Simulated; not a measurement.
Consider TaSi2 (slab).

```yaml
crystal:
  lattice:
    - [4.80571, 0.00000, 0.00000]
    - [-2.40285, 4.16186, 0.00000]
    - [0.00000, 0.00000, 21.59735]
  atoms:
    - { symbol: Ta, position: [0.50000, 0.50000, 0.34726] }
    - { symbol: Si, position: [0.15892, 0.84108, 0.34726] }
    - { symbol: Si, position: [0.84108, 0.15892, 0.34726] }
    - { symbol: Ta, position: [0.00000, 0.50000, 0.44909] }
    - { symbol: Si, position: [0.68216, 0.84108, 0.44909] }
    - { symbol: Si, position: [0.31784, 0.15892, 0.44909] }
    - { symbol: Ta, position: [0.50000, 0.00000, 0.55091] }
    - { symbol: Si, position: [0.84108, 0.68216, 0.55091] }
    - { symbol: Si, position: [0.15892, 0.31784, 0.55091] }
    - { symbol: Ta, position: [0.50000, 0.50000, 0.65274] }
    - { symbol: Si, position: [0.15892, 0.84108, 0.65274] }
    - { symbol: Si, position: [0.84108, 0.15892, 0.65274] }
```

Not relaxed (largest force component 1.2 eV/Å).

Level of theory: DFT PBE, scalar-relativistic, plane waves, PAW.

Question: What will maps of the valence pseudo-density and electron localisation function show?

Answer: Ta–Si (2.84 Å): ρ at the midpoint is about 0.29 e/Å³; the ELF peaks at about 0.80 in the valence shell of Si, 1.0 Å from its nucleus, and is about 0.45 at the midpoint.

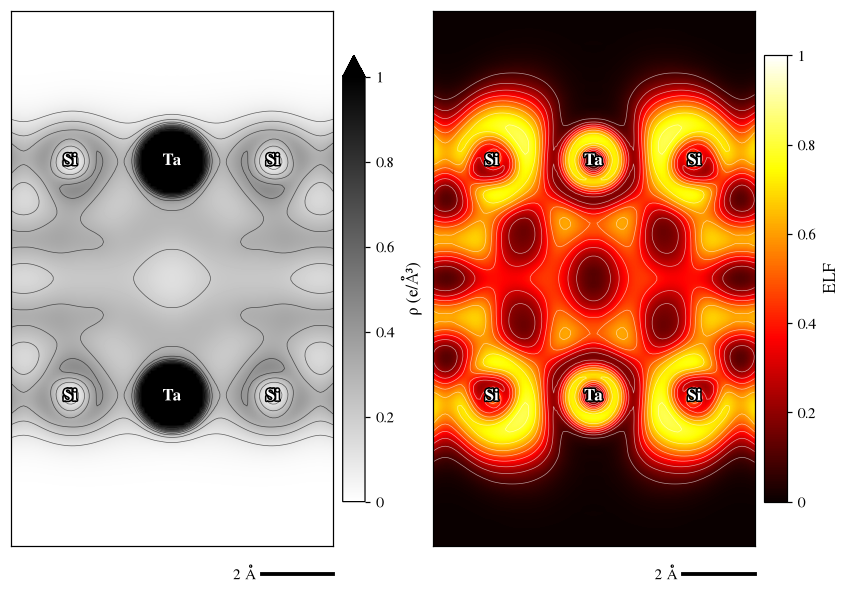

Computed valence pseudo-density and electron localisation function on the (110) plane of the calculation cell, a cut from vacuum to vacuum, in this order. 

In a PAW calculation such maps are meaningful between the atoms, not at the nuclei.

Timing: the PBE single point behind this (12 atoms in its input) took 4 min of wall time on one thread of Intel Xeon at 2.5 GHz (Skylake/Cascade Lake), with a peak memory of 1 GiB. Command: `dft run input.yaml --threads 1 --pin off --max-ram 2560MiB --backend cpu --events-out ev --progress --plain --runs-dir out`. The host was shared with other jobs. The program was a development build.
